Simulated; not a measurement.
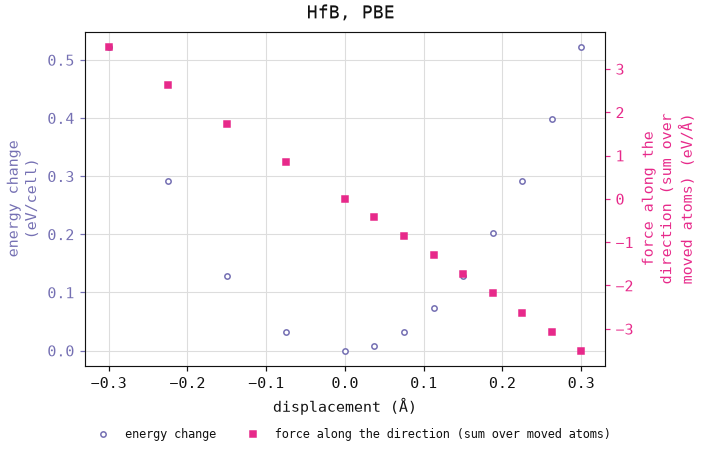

The figure shows the energy change and force along the direction (sum over moved atoms) against displacement for HfB, space group Fm-3m (No. 225).

The given structure:
```xyz
2
Lattice="0.0000 2.3100 2.3100 2.3100 0.0000 2.3100 2.3100 2.3100 0.0000" Properties=species:S:1:pos:R:3 pbc="T T T"
Hf    2.3100    2.3100    2.3100
B     0.0000    0.0000    0.0000
```

Method: all atoms of one element of a crystal moved along a line, all else fixed, by plane-wave density functional theory with PAW datasets, free energies less that of the undisturbed cell; scalar-relativistic. Level: PBE, no spin polarisation.

wave cutoff 420 eV; k mesh 18×18×18; occupations Gaussian; smearing width 0.15 eV; k shift (0, 0, 0) (mesh steps); start as given; moved element B; direction (0.5774, 0.5774, 0.5774) (Cartesian unit vector).

The points at displacement −0.225, −0.075, 0.15 and 0.3 follow from computed ones by symmetry.

Q: Does the undistorted structure sit at the bottom of the curve?

A: Yes: the energy rises on both sides of the starting structure, which is therefore a minimum along this path.

Q: Read off the course of the force along the direction (sum over moved atoms).

A: It falls from 3.50 eV/Å at displacement −0.3000 Å to −3.50 eV/Å at 0.3000 Å, and changes sign near 0.000 Å.

Q: What does the calculation give for the harmonic force constant k (E = k x²/2 near the start)?

A: 11.4 eV/Å².

Keep in mind: reference crystal is not relaxed.

Time and hardware: 9 of the runs behind this (PBE single point; inputs of 2 atoms) took 5.1 to 43 s of wall time each (median 27 s), on one thread of Arm Neoverse V2. Launch command: `dft run input.yaml --threads 1 --pin off --max-ram 2560MiB --backend cpu --events-out ev --progress --plain --runs-dir out`. The hosts were shared, and the program was a development build.
